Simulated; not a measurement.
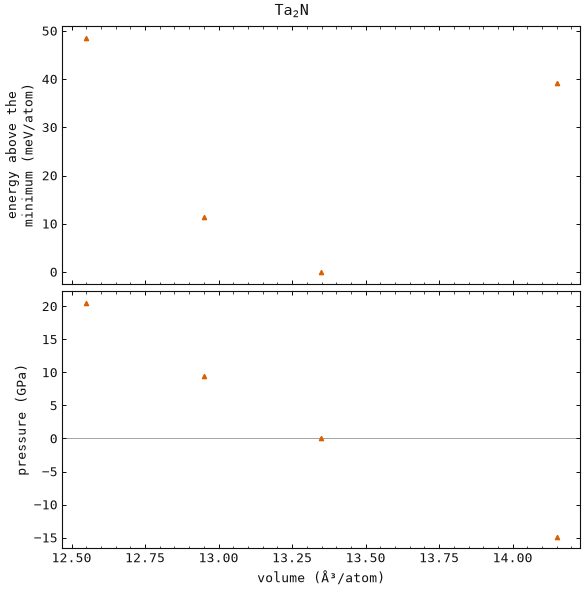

The figure shows the energy above the minimum and pressure against volume for Ta₂N, space group P-3m1 (No. 164).

Cell as given: a = 3.074 Å, b = 3.074 Å, c = 4.895 Å, α = 90.00°, β = 90.00°, γ = 120.00°; 3 atoms.

Method: third-order Birch-Murnaghan fit to density functional energies at scaled volumes of the given relaxed cell, shape and atoms relaxed at each volume; energies count from the fitted minimum; plane waves with PAW datasets, Γ-centred k mesh. Level: r2SCAN, no spin polarisation.

```tsv
setting	value
wave cutoff	500 eV
k mesh	15×15×10
occupations	Gaussian
smearing width	0.1 eV
```

The point at volume 13.749 Å³/atom is left out of the plot. What does the calculation give there?

| volume (Å³/atom) | energy above the minimum (meV/atom) | pressure (GPa) |
| --- | --- | --- |
| 13.749 | 10.3 | −8.03 |

Limits of the calculation: no spin polarisation, a magnetic state may lie lower.

Run times: 5 of the runs behind this (inputs of 3 atoms) took 47 to 72 s of wall time each (median 53 s), on one thread of Intel Xeon 6975P-C (Granite Rapids). The hosts were shared, so the times are rough. The program was a development build.
